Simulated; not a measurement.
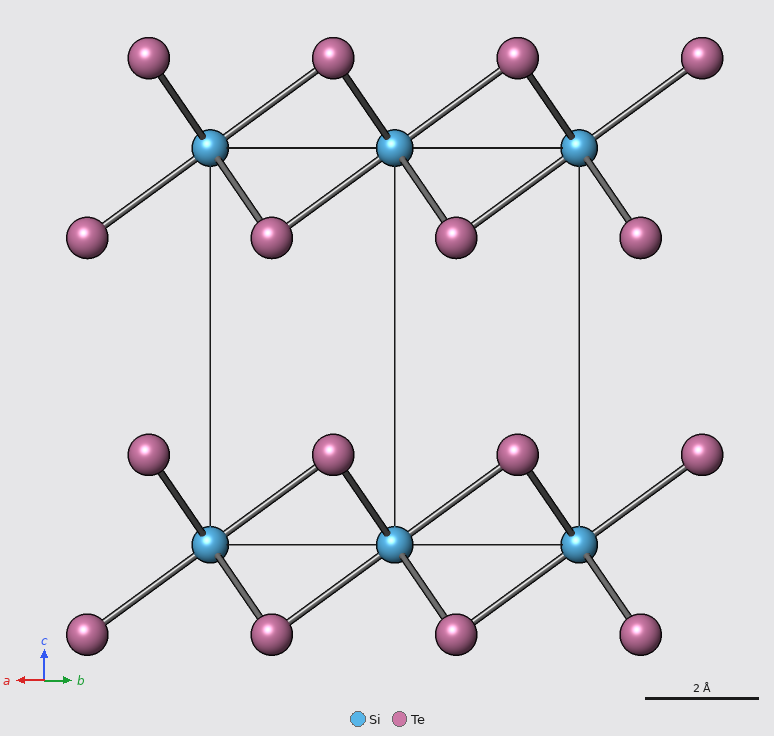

We look at a ball-and-stick model of the crystal along [110]. The parallelepiped is the conventional unit cell. Some atoms of the next cells are drawn as well.

Cell parameters: a = 3.80 Å, b = 3.80 Å, c = 7.08 Å, α = 90.00°, β = 90.00°, γ = 120.00°.

The composition is SiTe2.

Which atoms are bonded to Te?

Each Te has three Si in a trigonal pyramidal arrangement at about 2.7 Å.

Describe the environment of the Si atoms.

Six Te in an octahedral arrangement at about 2.7 Å.

What is the topology of the bonding, in broad terms?

The contacts within bonding distance build SiTe2 layers parallel to (001).

The structure comes from a structure listed in the Materials Project. Earlier steps of the study may have refined or changed the cell and positions. A calculation with the program used it as input.

Run time: a run of the PBE single point behind this (3 atoms in its input) took 4.5 s of wall time on one thread of Intel Xeon Platinum 8259CL (Skylake/Cascade Lake), with a peak memory of 0.53 GiB. The host was shared with other jobs. The program was a development build.
